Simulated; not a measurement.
## Two runs on CoO

System: CoO (2 atoms in the cell).
Method of run 1: DFT PBEsol+U, scalar-relativistic, plane waves, PAW, Ueff = 5 eV on Co d, spin-polarised.

The structure derives from an entry of the Crystallography Open Database. Text and figures count atoms from 1; the logs count them from 0 in places.

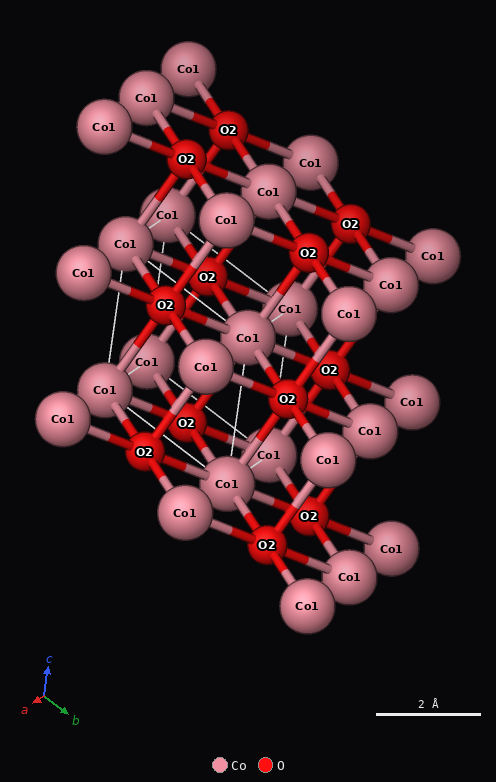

Fig. 1: The structure (ball-and-stick view of the cell of the calculation, repeated 2 × 2 × 2, seen slightly off an axis; atoms are numbered from 1 in the order of the input). An atom can appear more than once, as a periodic image. Near neighbours in the periodic cell (some may lie outside the picture): Co has 6 O at 2.11 to 2.13 Å; O has 6 Co at 2.11 to 2.13 Å.

**Input, run 1**
```yaml
crystal:
  lattice:
    - [-1.5080001529, 1.5080001529, 2.1072499549]
    - [1.5080001529, -1.5080001529, 2.1072499549]
    - [1.5080001529, 1.5080001529, -2.1072499549]
  atoms:
    - { symbol: Co, position: [0.0, 0.0, 0.0], spin: 3.0 }
    - { symbol: O, position: [0.5, 0.5, 0.0] }
basis:
  ecutwfc: 420
kpoints:
  mp_grid: { grid: [20, 20, 20] }
hamiltonian:
  xc: pbesol
  hubbard: { sites: [{ species: Co, l: d, u_eff: 5.0 }] }
scf:
  occupations: { method: gaussian, width: 0.05 }
output:
  forces: true
  stress: true
  eigenvalues: true
  populations: true
magnetization:
  spin_polarized: true
```

Command:
```bash
dft run input.yaml --threads 1 --pin off --max-ram 2560MiB --backend cpu --events-out ev --progress --plain --runs-dir out
```

Hardware: 1 thread of Intel Xeon @ 2.70GHz, 189 GiB of memory available, shared host.

**Output, shortened to warnings, some set-up lines, iterations and results (run 1)**
```
Basis set: ecut = 420 eV, 339 PW (Γ), exchange–correlation on 48×48×48 points (8 copies of the dense FFT grid, shifted against one another)
Symmetry: 16 space group operations
k-points: 641 of 8000
Initial density: superposition of atomic densities (chi_scale 0.1, normalization cell, long waves kept (reshape's long-wave potential 0.00 eV rms))
[...]
SCF iter   1: F=—  HF=-5650.708739 eV  |F-HF|=—  |Δ(HF+E_count)|=         —  Δρ=3.13e-1 (↑9.58e-2 ↓3.13e-1)  dr2=2.39e1  dr2_m=2.69e0  M=1.850 μB ∫|m|=1.850 μB  β_m=0.30  …
SCF iter   2: F=—  HF=-5649.253355 eV  |F-HF|=—  |Δ(HF+E_count)|=    1.46e0  Δρ=9.64e-2 (↑5.19e-2 ↓9.64e-2)  dr2=9.63e-1  dr2_m=5.04e-1  M=3.000 μB ∫|m|=3.001 μB  β_m=1.00  …
SCF iter   3: F=—  HF=-5649.338238 eV  |F-HF|=—  |Δ(HF+E_count)|=   8.49e-2  Δρ=3.28e-2 (↑3.21e-2 ↓3.28e-2)  dr2=2.50e-1  dr2_m=8.27e-3  M=3.000 μB ∫|m|=3.010 μB  β_m=1.00  …
SCF iter   4: F=—  HF=-5649.646577 eV  |F-HF|=—  |Δ(HF+E_count)|=   3.08e-1  Δρ=2.57e-2 (↑8.55e-3 ↓2.57e-2)  dr2=4.45e-2  dr2_m=2.24e-2  M=3.000 μB ∫|m|=3.011 μB  β_m=0.30  …
SCF iter   5: F=—  HF=-5649.900461 eV  |F-HF|=—  |Δ(HF+E_count)|=   2.54e-1  Δρ=2.81e-2 (↑7.44e-3 ↓2.81e-2)  dr2=5.79e-2  dr2_m=2.83e-2  M=3.000 μB ∫|m|=3.015 μB  β_m=0.65  …
[... 37 lines ...]
SCF iter   2: F=-5651.159269 eV  HF=-5651.159269 eV  |F-HF|=3.75e-9  |Δ(HF+E_count)|=   4.17e-9  Δρ=4.88e-6 (↑1.39e-6 ↓4.88e-6)  dr2=7.52e-10  dr2_m=1.46e-9  M=3.000 μB …
SCF 3 converged in 2 iterations: F = -5651.159269 eV  dr2 = 7.52e-10
SCF iter   1: F=—  HF=-5651.159269 eV  |F-HF|=—  |Δ(HF+E_count)|=         —  Δρ=4.88e-6 (↑1.39e-6 ↓4.88e-6)  dr2=7.48e-10  dr2_m=1.46e-9  M=3.000 μB ∫|m|=3.006 μB  …
SCF iter   2: F=-5651.159269 eV  HF=-5651.159269 eV  |F-HF|=6.64e-11  |Δ(HF+E_count)|=   4.63e-9  Δρ=1.53e-6 (↑1.21e-6 ↓1.53e-6)  dr2=4.17e-10  dr2_m=1.37e-10  M=3.000 μB …
SCF 4 converged in 2 iterations: F = -5651.159269 eV  dr2 = 4.17e-10
SCF converged after 2 iterations
Magnetization: 3.0000 μB (13.0000 up, 10.0000 down)
Absolute magnetization: 3.0041 μB (∫|ρ↑−ρ↓|, with the PAW one-centre terms)
Spin contamination: 0.0033 ħ² per cell (⟨S²⟩ above its minimum at these occupations)
Per-site moments (μB) at R_I (Å): [(2.612838850153958, 0.8692406063962499), (0.20179974686232727, 0.8692406063962499)]
Free energy (F): -5651.159269 eV
Harris-Foulkes:  -5651.159269 eV  (|F-HF|=3.75e-9)
Internal energy: -5651.159269 eV  (E = F + TS)
E sigma→0 (E₀):  -5651.159269 eV
Fermi energy:    14.112381 eV
--- Per-component energies (eV) ---
  E_band       = -321.673895
  E_kinetic    = 616.685253
  E_local      = -3417.223671  (includes V_loc(G=0)·N_el)
  E_nonlocal   = 516.210473
  E_hartree    = 1398.935510
  E_xc         = -226.439397
  E_vxc        = -292.492481  (∫ρ·V_xc dr)
  E_hubbard    = 0.700388  (on-site DFT+U / exact-exchange correction)
  E_vhub       = -16.736297  (the Hubbard potential's part of the band-sum identity)
  E_paw        = -1638.263870  (= ΣΔE_a)
  E_vpaw       = -525.990280  (= ΣTr[D̂ρ^β])
  E_aug_tail   = 0.002478  (compensation charges beyond the density's cutoff)
  E_ewald      = -2901.990140
  E_core_change = 0.223707  (= ΣΔE_core)
  E_smearing   = -0.000000  (= −TS)
  E_closure    = 0.000000  (closes the sum)
  Σ components = -5651.159269   (vs F -5651.159269, Δ=0.00e0)
--- Forces (eV/Å), atoms counted from 1 ---
  atom   1  Co     0.00000000     0.00000000     0.00000000
  atom   2  O      0.00000000     0.00000000     0.00000000
  max |Σ_I F_I| component: 0.00e0 eV/Å
--- Stress (GPa, compression-positive) ---
        2.080493       0.000000      -0.829392
        0.000000       3.392853       0.000000
       -0.829558       0.000000       5.007156
  P = ⅓ Tr σ = 3.4935 GPa (34.935 kbar)
Occupation matrices written to [file]
--- Löwdin populations: 2 sites ---
  site symbol       q [e]    m [muB]
     0     Co     15.7895     2.7283
     1      O      7.0748     0.2648
  spilling = 0.005900 (of n_electrons = 23.000000)
```

For run 2 the input was changed thus:
```diff
-  hubbard: { sites: [{ species: Co, l: d, u_eff: 5.0 }] }
+  hubbard: { sites: [{ species: Co, l: d, u_eff: 3.0 }] }
```

What does this change do to the results?

The total energies belong to different models, so their difference says nothing on which is more stable or more accurate. The gap on the mesh goes from 1.48 to 0.84 eV. The pressure goes from 3.49 to 0.62 GPa. U penalises partly filled orbitals: filled states of the shell move down and empty ones up, so the larger U gives the wider gap.

**Output, shortened to warnings, some set-up lines, iterations and results (run 2)**
```
Basis set: ecut = 420 eV, 339 PW (Γ), exchange–correlation on 48×48×48 points (8 copies of the dense FFT grid, shifted against one another)
Symmetry: 16 space group operations
k-points: 641 of 8000
Initial density: superposition of atomic densities (chi_scale 0.1, normalization cell, long waves kept (reshape's long-wave potential 0.00 eV rms))
[...]
SCF iter   1: F=—  HF=-5652.323917 eV  |F-HF|=—  |Δ(HF+E_count)|=         —  Δρ=3.50e-1 (↑1.03e-1 ↓3.50e-1)  dr2=2.82e1  dr2_m=3.84e0  M=1.566 μB ∫|m|=1.566 μB  β_m=0.30  …
SCF iter   2: F=—  HF=-5650.510109 eV  |F-HF|=—  |Δ(HF+E_count)|=    1.81e0  Δρ=1.11e-1 (↑5.80e-2 ↓1.11e-1)  dr2=1.46e0  dr2_m=6.22e-1  M=3.000 μB ∫|m|=3.001 μB  β_m=1.00  …
SCF iter   3: F=—  HF=-5650.356253 eV  |F-HF|=—  |Δ(HF+E_count)|=   1.54e-1  Δρ=3.65e-2 (↑3.65e-2 ↓3.38e-2)  dr2=3.35e-1  dr2_m=7.08e-3  M=3.000 μB ∫|m|=3.008 μB  β_m=0.30  …
SCF iter   4: F=—  HF=-5650.590478 eV  |F-HF|=—  |Δ(HF+E_count)|=   2.34e-1  Δρ=1.78e-2 (↑7.07e-3 ↓1.78e-2)  dr2=3.27e-2  dr2_m=1.29e-2  M=2.984 μB ∫|m|=2.991 μB  β_m=0.30  …
SCF iter   5: F=—  HF=-5650.714505 eV  |F-HF|=—  |Δ(HF+E_count)|=   1.24e-1  Δρ=2.06e-2 (↑8.49e-3 ↓2.06e-2)  dr2=4.20e-2  dr2_m=1.71e-2  M=3.000 μB ∫|m|=3.010 μB  β_m=0.65  …
[... 34 lines ...]
SCF iter   2: F=-5651.468514 eV  HF=-5651.468514 eV  |F-HF|=6.35e-10  |Δ(HF+E_count)|=   1.01e-9  Δρ=3.71e-6 (↑1.86e-6 ↓3.71e-6)  dr2=9.43e-10  dr2_m=8.42e-10  M=3.000 μB …
SCF 3 converged in 2 iterations: F = -5651.468514 eV  dr2 = 9.43e-10
SCF iter   1: F=—  HF=-5651.468514 eV  |F-HF|=—  |Δ(HF+E_count)|=         —  Δρ=3.71e-6 (↑1.85e-6 ↓3.71e-6)  dr2=9.33e-10  dr2_m=8.42e-10  M=3.000 μB ∫|m|=3.007 μB  …
SCF iter   2: F=-5651.468514 eV  HF=-5651.468514 eV  |F-HF|=5.76e-9  |Δ(HF+E_count)|=   3.08e-9  Δρ=4.56e-6 (↑2.47e-6 ↓4.56e-6)  dr2=6.51e-9  dr2_m=2.71e-10  M=3.000 μB …
SCF 4 converged in 2 iterations: F = -5651.468514 eV  dr2 = 6.51e-9
SCF converged after 2 iterations
Magnetization: 3.0000 μB (13.0000 up, 10.0000 down)
Absolute magnetization: 3.0061 μB (∫|ρ↑−ρ↓|, with the PAW one-centre terms)
Spin contamination: 0.0036 ħ² per cell (⟨S²⟩ above its minimum at these occupations)
Per-site moments (μB) at R_I (Å): [(2.5758100063780436, 0.8692406063962499), (0.2502860698495265, 0.8692406063962499)]
Free energy (F): -5651.468514 eV
Harris-Foulkes:  -5651.468514 eV  (|F-HF|=6.35e-10)
Internal energy: -5651.468514 eV  (E = F + TS)
E sigma→0 (E₀):  -5651.468514 eV
Fermi energy:    14.026018 eV
--- Per-component energies (eV) ---
  E_band       = -313.945520
  E_kinetic    = 616.800965
  E_local      = -3418.839770  (includes V_loc(G=0)·N_el)
  E_nonlocal   = 516.436601
  E_hartree    = 1400.309914
  E_xc         = -226.371603
  E_vxc        = -292.408138  (∫ρ·V_xc dr)
  E_hubbard    = 0.514388  (on-site DFT+U / exact-exchange correction)
  E_vhub       = -9.924051  (the Hubbard potential's part of the band-sum identity)
  E_paw        = -1638.555044  (= ΣΔE_a)
  E_vpaw       = -526.634335  (= ΣTr[D̂ρ^β])
  E_aug_tail   = 0.002468  (compensation charges beyond the density's cutoff)
  E_ewald      = -2901.990140
  E_core_change = 0.223707  (= ΣΔE_core)
  E_smearing   = -0.000000  (= −TS)
  E_closure    = 0.000000  (closes the sum)
  Σ components = -5651.468514   (vs F -5651.468514, Δ=0.00e0)
--- Forces (eV/Å), atoms counted from 1 ---
  atom   1  Co     0.00000000     0.00000000     0.00000000
  atom   2  O      0.00000000     0.00000000     0.00000000
  max |Σ_I F_I| component: 0.00e0 eV/Å
--- Stress (GPa, compression-positive) ---
       -0.653464       0.000000      -0.744931
        0.000000       0.580841       0.000000
       -0.745178       0.000000       1.932838
  P = ⅓ Tr σ = 0.6201 GPa (6.201 kbar)
Occupation matrices written to [file]
--- Löwdin populations: 2 sites ---
  site symbol       q [e]    m [muB]
     0     Co     15.8291     2.6747
     1      O      7.0381     0.3215
  spilling = 0.005771 (of n_electrons = 23.000000)
```

**The two runs side by side**

```csv
quantity,run 1,run 2
outcome,converged,converged
free energy per atom (eV),−2825.5796,−2825.7343
gap on the mesh (eV),1.48,0.84
net moment of the cell (μB),3.00,3.00
absolute moment of the cell (μB),3.00,3.01
pressure (GPa),3.49,0.62
largest force (eV/Å),0.000,0.000
irreducible k-points,2112,2112
plane waves at Γ,339,339
wall time (shared host),7.8 min,8.5 min
```

For both runs: The electronic state found may not be the lowest one. Warnings: the search outside the symmetry group is no proof of a minimum.
